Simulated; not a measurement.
# Run report: Al$_{2}$Cu, single-point calculation

Al$_{2}$Cu (P4mm, 12 atoms in the cell), computed with DFT PBE, scalar-relativistic, plane waves, PAW, no spin polarisation.

The structure derives from a Materials Project entry. It belongs to a series of runs on one base structure; here: atom 9 (Cu) moved +0.480 A along Cartesian [0 0 1]. Figures and captions count atoms from 1; the log counts them from 0 in places.

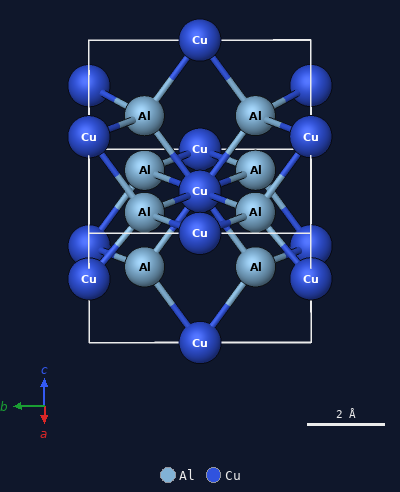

The structure as given in the input (ball-and-stick view of the cell of the calculation, seen at an oblique angle). Near neighbours in the crystal (not all of them lie inside the picture): Al has 4 Cu at 2.26 to 2.50 Å; Al has 3 Cu at 2.50 Å; Cu has 4 Al at 2.26 Å; Cu has 8 Al at 2.50 Å.

Key numbers:

| quantity | value |
| --- | --- |
| outcome | converged |
| space group (tolerance 0.01 Å) | P4mm (99) |
| electrons treated | 100 |
| free energy | −30802.0722 eV |
| Fermi energy | 9.117 eV |
| gap on the k-point mesh | none (metallic) |
| pressure | 2.02 GPa |
| largest force (length of the vector) | 3.674 eV/Å |
| hardware | 1 thread of Intel Xeon @ 2.50GHz (Skylake/Cascade Lake), 32 GiB of memory available, shared host |
| wall time | 73 s |
| peak memory | 0.86 GiB |

The input:
```yaml
crystal:
  lattice:
    - [0.0, 0.0, -5.7824626463]
    - [4.0892560465, -4.0892560465, 0.0]
    - [-4.0892560465, -4.0892560465, 0.0]
  atoms:
    - { symbol: Al, position: [0.25, 0.75, 0.25] }
    - { symbol: Al, position: [0.75, 0.25, 0.25] }
    - { symbol: Al, position: [0.25, 0.25, 0.75] }
    - { symbol: Al, position: [0.75, 0.75, 0.75] }
    - { symbol: Al, position: [0.25, 0.25, 0.25] }
    - { symbol: Al, position: [0.75, 0.75, 0.25] }
    - { symbol: Al, position: [0.25, 0.75, 0.75] }
    - { symbol: Al, position: [0.75, 0.25, 0.75] }
    - { symbol: Cu, position: [0.4169903847, 0.0, 0.0] }
    - { symbol: Cu, position: [0.0, 0.5, 0.0] }
    - { symbol: Cu, position: [0.5, 0.5, 0.5] }
    - { symbol: Cu, position: [0.0, 0.0, 0.5] }
basis:
  ecutwfc: 420
kpoints:
  mp_grid: { grid: [8, 8, 8] }
hamiltonian:
  xc: pbe
scf:
  occupations: { method: gaussian, width: 0.15 }
output:
  forces: true
  stress: true
  eigenvalues: true
```

Run as:
```bash
dft run input.yaml --threads 1 --pin off --max-ram 2560MiB --backend cpu --events-out ev --progress --plain --runs-dir out
```

Output:
```
Engine: dft, x86_64-unknown-linux-gnu
Pseudopotentials: kind: paw
Pseudopotential: Al, paw, valence charge 3, recommended cutoff 420 eV (normal), Al.paw
Pseudopotential: Cu, paw, valence charge 19, recommended cutoff 420 eV (normal), Cu.paw
Functional definition: PBE
  parameter kappa = 0.804
  parameter beta = 0.06672455060314922
  exchange = pbe_x(kappa = kappa, mu = beta*pi^2/3)
  correlation = pbe_c(beta = beta)
Crystal: 12 atoms, lattice volume = 193.389 Å³
Basis set: ecut = 420 eV, 3791 PW (Γ), exchange–correlation on 80×80×80 points (8 copies of the dense FFT grid, shifted against one another)
Bands: 62, of which v1, the nominal top of the filled ones, is band 50 counted from 1 (49 counted from 0)
Symmetry: 8 space group operations
Space group: P4mm (ITA 99), of the structure as read, at distance tolerance 5.8e-5 Å
k-points: 75 of 512 (time reversal used)
Non-local potential: Al, projectors of the file, l = 0: 2, l = 1: 2, l = 2: 1
Non-local potential: Cu, projectors of the file, l = 0: 3, l = 1: 2, l = 2: 3, l = 3: 1
PAW form: soft (Blöchl's): semilocal exchange-correlation on the pseudo side does not see the compensation charge
PAW one-centre angular grid: Al, 110 points (default); XC on 64 Gauss nodes
PAW one-centre angular grid: Cu, 590 points (default); XC on 64 Gauss nodes
Initial density: superposition of atomic densities (neutral atoms: chi_scale 0, normalization atom), corrected by the library's trained network
Initial wavefunctions: pseudopotential atomic-orbital guess
Functional: x = pbe(κ = 0.804, μ = 0.2195149727645171), c = pbe(β = 0.06672455060314922)
SCF iter   1: F=—  HF=-30802.069093 eV  |F-HF|=—  |Δ(HF+E_count)|=         —  Δρ=1.77e-3  dr2=6.36e-3  ethr=1.77e-3  ⟨swp⟩=8.8  Hψ=20778  notcnv=0  defer=1
preconditioner: auto → Kerker (q_TF=auto, 2.444 Å⁻¹)  [metal: Δε(μ)=0.011 eV  Ē_g=7.067 eV  σ=0.150 eV  W_gap=0.04  n_scr=56 (ndim 8)  ℏωp=22.0 eV  f_vac=0.001  D(μ)=2.39/eV (n_scr^D=6)]
SCF iter   2: F=—  HF=-30802.070785 eV  |F-HF|=—  |Δ(HF+E_count)|=   1.69e-3  Δρ=9.98e-4  dr2=2.51e-3  ethr=6.36e-6  ⟨swp⟩=2.0  Hψ=7677  notcnv=0  defer=2
SCF iter   3: F=—  HF=-30802.071380 eV  |F-HF|=—  |Δ(HF+E_count)|=   5.94e-4  Δρ=7.07e-4  dr2=1.10e-3  ethr=2.51e-6  ⟨swp⟩=2.3  Hψ=6342  notcnv=0  defer=2
SCF iter   4: F=—  HF=-30802.071585 eV  |F-HF|=—  |Δ(HF+E_count)|=   2.06e-4  Δρ=1.78e-4  dr2=1.09e-4  ethr=1.10e-6  ⟨swp⟩=2.1  Hψ=6548  notcnv=0  defer=2
SCF iter   5: F=—  HF=-30802.071619 eV  |F-HF|=—  |Δ(HF+E_count)|=   3.41e-5  Δρ=1.75e-4  dr2=4.38e-5  ethr=1.09e-7  ⟨swp⟩=2.0  Hψ=7770  notcnv=0  defer=2
SCF iter   6: F=—  HF=-30802.072184 eV  |F-HF|=—  |Δ(HF+E_count)|=   5.65e-4  Δρ=1.15e-4  dr2=1.75e-5  ethr=4.38e-8  ⟨swp⟩=2.0  Hψ=8074  notcnv=0  defer=2
SCF iter   7: F=—  HF=-30802.072182 eV  |F-HF|=—  |Δ(HF+E_count)|=   2.47e-6  Δρ=4.74e-5  dr2=3.50e-6  ethr=1.75e-8  ⟨swp⟩=2.1  Hψ=5181  notcnv=0  defer=2
SCF iter   8: F=—  HF=-30802.072181 eV  |F-HF|=—  |Δ(HF+E_count)|=   5.18e-7  Δρ=9.47e-6  dr2=1.45e-7  ethr=3.50e-9  ⟨swp⟩=2.1  Hψ=5877  notcnv=0  defer=2
SCF iter   9: F=-30802.072181 eV  HF=-30802.072181 eV  |F-HF|=2.65e-8  |Δ(HF+E_count)|=   4.36e-8  Δρ=4.14e-6  dr2=2.64e-8  ethr=1.00e-10  ⟨swp⟩=9.4  Hψ=18500  notcnv=0
SCF 1 converged in 9 iterations: F = -30802.072181 eV  dr2 = 2.64e-8
  greatest PAW one-centre occupation: 1.000 electrons in one spin orbital (limit 2), on the Cu atom at site 11 (counted from 0), in its partial waves of l = 0
SCF converged after 9 iterations
Free energy (F): -30802.072181 eV
Harris-Foulkes:  -30802.072181 eV  (|F-HF|=2.65e-8)
Internal energy: -30802.045167 eV  (E = F + TS)
E sigma→0 (E₀):  -30802.058674 eV
Entropy (-TS):   -0.027014 eV (-2.251 meV/atom)
Fermi energy:    9.117469 eV
--- Per-component energies (eV) ---
  E_band       = -1990.435676
  E_kinetic    = 1383.170147
  E_local      = -23787.771723  (includes V_loc(G=0)·N_el)
  E_nonlocal   = 1608.034419
  E_hartree    = 10646.306860
  E_xc         = -680.350792
  E_vxc        = -699.732881  (∫ρ·V_xc dr)
  E_paw        = -10362.965639  (= ΣΔE_a)
  E_vpaw       = -1786.741722  (= ΣTr[D̂ρ^β])
  E_aug_tail   = 0.001030  (compensation charges beyond the density's cutoff)
  E_ewald      = -9608.469469
  E_smearing   = -0.027014  (= −TS)
  E_closure    = 0.000000  (closes the sum)
  Σ components = -30802.072181   (vs F -30802.072181, Δ=0.00e0)
--- Forces (eV/Å), atoms counted from 1 ---
  atom   1  Al    -1.05186860     0.00000000     0.52097303
  atom   2  Al    -0.00000000     0.19952197     0.26857718
  atom   3  Al     1.05186860     0.00000000     0.52097303
  atom   4  Al    -0.00000000    -0.19952197     0.26857718
  atom   5  Al     0.00000000    -1.05186860     0.52097303
  atom   6  Al     0.19952197     0.00000000     0.26857718
  atom   7  Al     0.00000000     1.05186860     0.52097303
  atom   8  Al    -0.19952197     0.00000000     0.26857718
  atom   9  Cu     0.00000000     0.00000000    -3.67427570
  atom  10  Cu     0.00000000    -0.00000000     0.27750359
  atom  11  Cu    -0.00000000     0.00000000    -0.03895206
  atom  12  Cu     0.00000000     0.00000000     0.27750359
  max |Σ_I F_I| component: 1.98e-5 eV/Å
--- Stress (GPa, compression-positive) ---
        2.796272       0.000000       0.000000
        0.000000       2.796272      -0.000000
       -0.000000       0.000000       0.458603
  P = ⅓ Tr σ = 2.0170 GPa (20.170 kbar)
--- Band table (eV; the first three rows and the last of 75) ---
  k-point 0: bands = ["-104.8426", "-104.6962", "-104.6894", "-104.6894", "-62.2338", "-62.2338", "-62.1173", "-62.0407", "-62.0407", "-62.0394", "-62.0364", "-62.0364", "-62.0341", "-62.0341", "-62.0332", "-62.0332", "-1.0345", "2.8360", "2.9672", "2.9672", "3.2877", "3.3417", "3.4760", "3.9464", "4.0422", "4.0422", "4.5651", "4.6036", "4.6036", "4.9724", "4.9938", "5.0740", "5.0740", "5.1431", "5.1436", "5.1436", "5.1593", "5.2724", "5.2911", "5.3590", "5.4176", "5.4300", "5.5110", "7.1516", "7.1516", "7.2028", "7.2203", "7.2203", "7.2208", "9.2711", "9.2711", "9.3791", "10.4991", "10.6327", "10.6926", "11.7334", "11.7334", "11.9171", "12.1379", "12.2490", "12.2490", "13.2565"]
  k-point 1: bands = ["-104.8426", "-104.6962", "-104.6894", "-104.6894", "-62.2338", "-62.2338", "-62.1173", "-62.0407", "-62.0407", "-62.0394", "-62.0364", "-62.0364", "-62.0341", "-62.0341", "-62.0332", "-62.0332", "-0.9654", "2.2131", "2.9138", "3.0085", "3.3803", "3.4748", "3.9182", "3.9682", "4.0638", "4.0692", "4.5683", "4.5869", "4.6150", "4.9626", "4.9834", "5.0582", "5.0823", "5.1210", "5.1413", "5.1437", "5.1776", "5.2583", "5.2740", "5.3392", "5.4016", "5.4136", "5.6110", "6.8810", "6.8839", "7.0659", "7.0970", "7.3123", "7.3322", "9.3030", "9.6865", "9.7918", "10.6124", "10.8358", "10.9890", "11.0145", "11.0806", "11.5160", "11.8171", "13.1295", "13.1326", "13.7527"]
  k-point 2: bands = ["-104.8426", "-104.6962", "-104.6894", "-104.6894", "-62.2338", "-62.2338", "-62.1173", "-62.0407", "-62.0407", "-62.0394", "-62.0364", "-62.0364", "-62.0341", "-62.0341", "-62.0332", "-62.0332", "-0.7584", "1.3911", "3.0462", "3.1266", "3.5380", "3.6249", "3.8331", "3.9238", "4.1247", "4.5072", "4.5176", "4.6023", "4.6687", "4.9112", "4.9171", "4.9611", "5.0589", "5.0933", "5.1281", "5.1436", "5.1567", "5.1832", "5.2574", "5.3058", "5.3636", "5.3923", "6.2362", "6.3714", "6.3965", "6.8399", "6.9045", "7.5900", "7.6165", "9.3813", "10.0187", "10.1492", "10.5926", "10.6845", "10.8578", "10.9689", "11.0948", "11.7979", "11.8740", "13.3697", "14.2896", "14.2944"]
  k-point 74: bands = ["-104.8427", "-104.6962", "-104.6894", "-104.6894", "-62.2338", "-62.2338", "-62.1173", "-62.0407", "-62.0407", "-62.0394", "-62.0364", "-62.0363", "-62.0341", "-62.0341", "-62.0332", "-62.0332", "1.6557", "1.6942", "1.6942", "1.7170", "2.6353", "2.6564", "2.6564", "2.6738", "4.5800", "4.6174", "4.7095", "4.7095", "4.7879", "4.7885", "4.7961", "4.7961", "5.0991", "5.1023", "5.1044", "5.1908", "5.1908", "5.2547", "5.2547", "5.2550", "5.2634", "5.2679", "5.2679", "5.2854", "9.6931", "9.6931", "9.7039", "9.7087", "9.7482", "9.7730", "9.7730", "9.8630", "11.7866", "11.8853", "11.8853", "11.9591", "12.0100", "12.0109", "12.0109", "12.0319", "12.6776", "12.6776"]
```

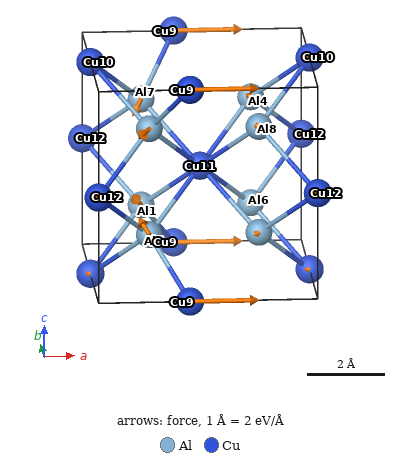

Forces on the atoms as orange arrows (ball-and-stick view of the cell of the calculation, seen at an oblique angle; atoms are numbered from 1 in the order of the input); the smallest are left out. The largest act on Cu9 (3.67 eV/Å); Al1, Al3, Al5, Al7 (1.17 eV/Å). The geometry is not a stationary point of this energy.

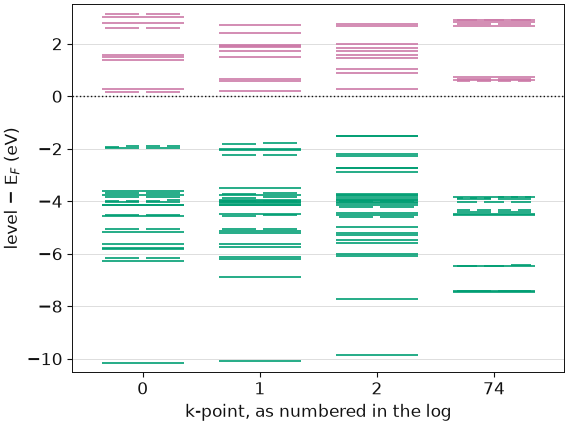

Kohn–Sham levels near the Fermi level (dotted) at the few k-points that the log prints; levels within 0.02 eV of each other stand side by side. The system is metallic on the full mesh.
